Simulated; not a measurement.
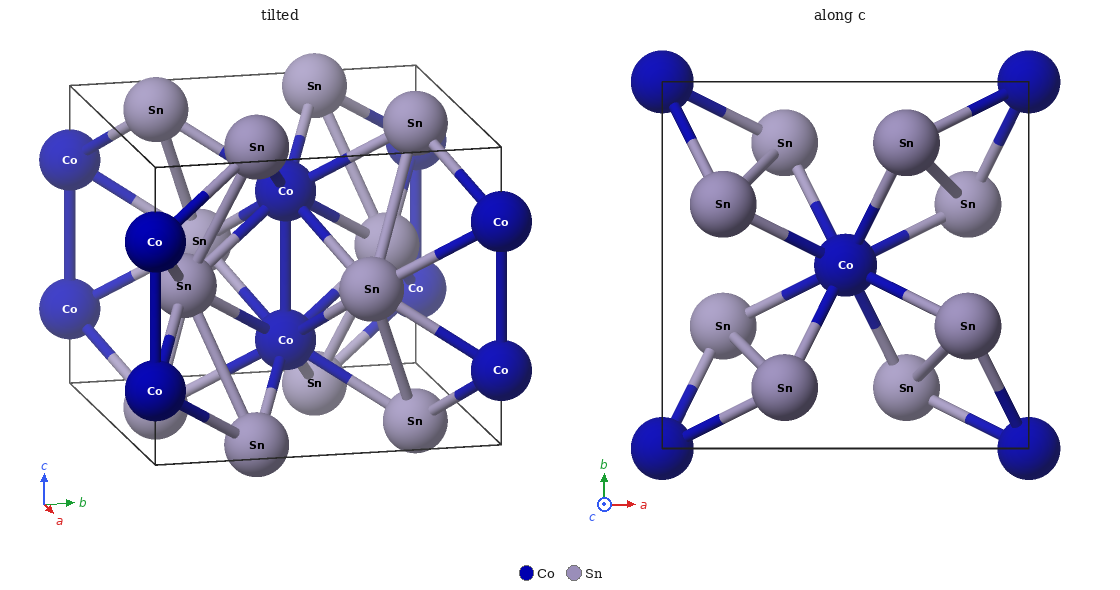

This ball-and-stick model is shown slightly off an axis and along the c axis. Atoms at the boundary of the conventional unit cell (the box) are drawn once for each face, edge or corner they touch. Cell: a = 6.38 Å, b = 6.38 Å, c = 5.48 Å, α = 90.00°, β = 90.00°, γ = 90.00°.

It goes back to a structure as deposited in the Crystallography Open Database. Earlier steps of the study may have refined or changed the cell and positions. It was the input of a calculation with the program.

### Notes on the structure:

The structure is one of CoSn₂. Space group: I4/mcm (No. 140). Lattice: body-centred tetragonal. In the cell are 4 Co, 8 Sn, which makes 4 formula units. The numbers of neighbours within bonding distance are Co 10 and Sn 7.

Setup: DFT LDA, scalar-relativistic, plane waves, PAW; E_cut = 420 eV, k-points about 0.19 Å⁻¹ apart, Gaussian smearing of 0.1 eV, no spin polarisation (a spin-restricted run, not always the ground state).

### Classify it as metallic or gapped, with the value.

No gap: in this calculation bands cross the Fermi level.

### Predict the Bader charges.

Co -0.38 e; Sn +0.19 e.

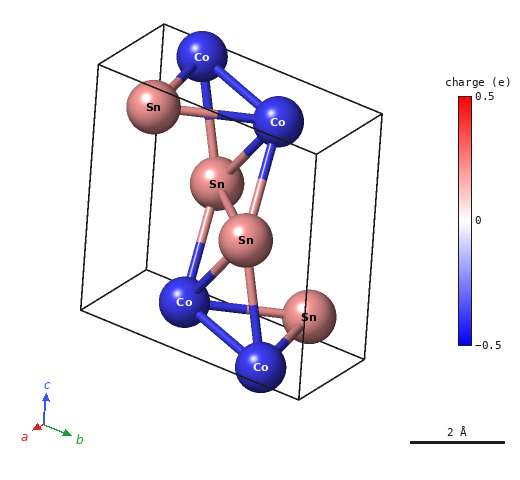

The atoms coloured by those charges. The run's cell of 6 atoms is drawn, so axes and origin can differ from the first picture.

### Does the calculation find this structure at rest?

No. The largest force is 0.11 eV/Å, on Sn. The pressure is -8.0 GPa, so the cell would contract.

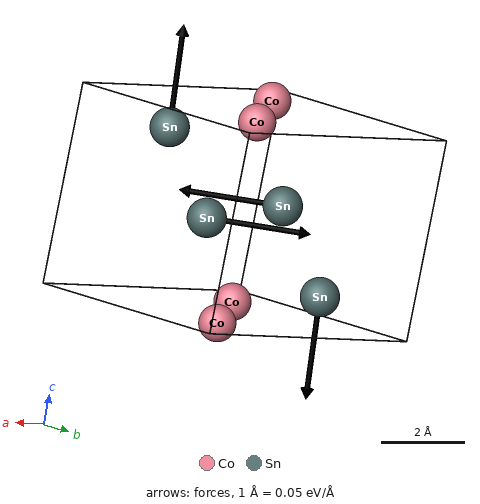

The forces as arrows. The run's cell of 6 atoms is drawn, so axes and origin can differ from the first picture.

Time and hardware: the LDA single point behind this (6 atoms in its input) took 68 s of wall time on one thread of Intel Xeon 6975P-C (Granite Rapids), with a peak memory of 0.84 GiB. Command: `dft run input.yaml --threads 1 --pin off --max-ram 2560MiB --backend cpu --events-out ev --progress --plain --runs-dir out`. The host was shared, and the program was a development build.
